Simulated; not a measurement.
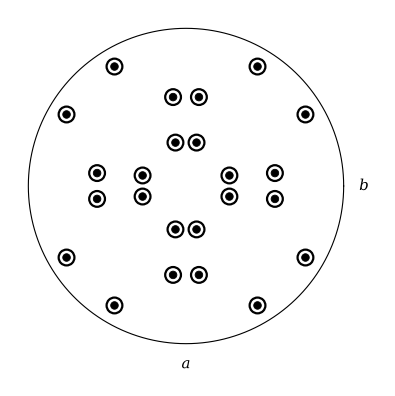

Stereographic projection: filled dots lie in the upper hemisphere, open rings in the lower. The c axis points at the viewer. The poles are all faces of one general form. Computed from the symmetry operations of a computed or model structure of composition GaIr.

Question: Which point group is this?

Answer: m-3m (Oh), order 48, cubic system: three fourfold axes, four threefold axes, six twofold axes, nine mirror planes, an inversion centre.

Question: Can such a crystal be piezoelectric, pyroelectric or chiral?

Answer: It is centrosymmetric, so neither piezoelectric nor pyroelectric; it is not chiral.

Timing: the calculation behind this (2 atoms in its input) needed 37 s on one thread (processor not recorded). The program was a development build.
